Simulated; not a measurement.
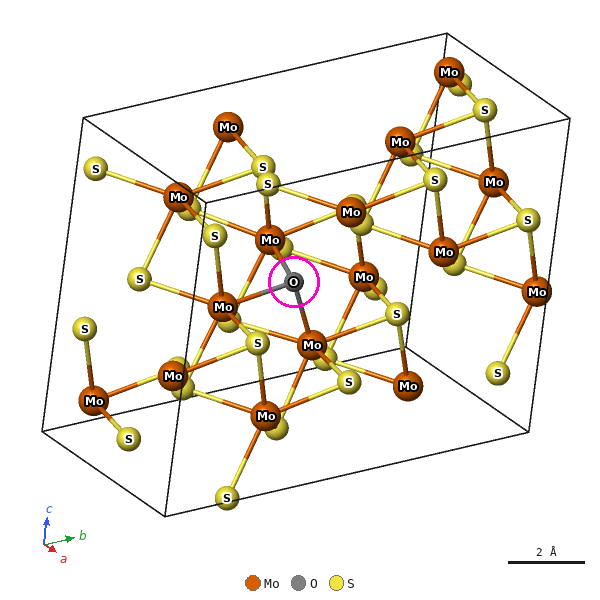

Ball-and-stick drawing of the structure, looking slightly off an axis. The supercell is outlined; an atom on or near a face, edge or corner is repeated at each equivalent position. The host is MoS2, in a cell of 39 sites, and the cell is neutral. A ring marks the defect's site.

### Where does the cell differ from the host, and how?

Oxygen on a sulfur site (a substitutional impurity). It is bonded to three Mo in a trigonal pyramidal arrangement at about 2.1 Å. Not all metal-metal contacts are counted.

The atoms were relaxed in the host's cell with DFT PBE, scalar-relativistic, plane waves, PAW.

Timing: the PBE relaxation behind this (39 atoms in its input) took 4.3 min (wall time) on 4 threads of Arm Neoverse V1, with a peak memory of 3.3 GiB. The machine was shared, and the program was a development build.
